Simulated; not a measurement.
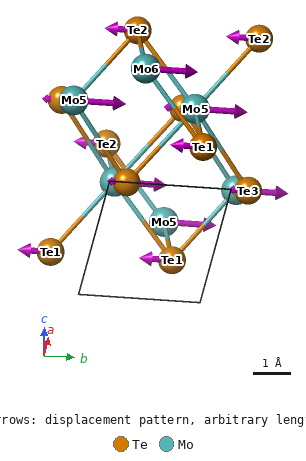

Normal modes of crystalline Te2Mo, space group P2₁/m (No. 11), at the zone centre. The optical levels lie at 82, 93, 103, 110, 113, 126, 128, 136, 162, 187, 199, 208, 253, 278, 289 cm⁻¹. One mode is drawn. The purple arrows give the relative displacements of the atoms. Style: ball-and-stick. Shown: the cell of the calculation, outlined in the plane, without the vacuum, from a free direction.

Computed with DFT LDA, scalar-relativistic, plane waves, PAW. Set-up: plane-wave cutoff 420 eV; k-point mesh 6 × 10 × 1; occupations fermi dirac; smearing width 0.15 eV; no spin polarisation.

The frequencies depend somewhat on the k-mesh and the smearing.

**Which of these frequencies is the drawn mode's?**

The level at 187 cm⁻¹. This is the A_u mode, optical level 10 of 15, counted from below, infrared-active by symmetry. All motion is along b of the drawn cell; the kinetic energy is shared as Mo 69 %, Te 31 %. In this calculation the crystal has no gap, so free carriers would screen its infrared response.

Limits of the set-up: without a dispersion correction the spacing of layers or molecules that only dispersion holds together is unreliable.

Time and hardware: the LDA phonon run behind this needed 6.3 min of wall time on 2 threads of virtual AMD Turin (Zen 5), with a peak memory of 3.8 GiB. The command was `dft run input.yaml --threads 2 --pin off --max-ram 6144MiB --backend cpu --events-out ev --progress --plain --runs-dir out`. The host was shared with other jobs. The program was a development build.
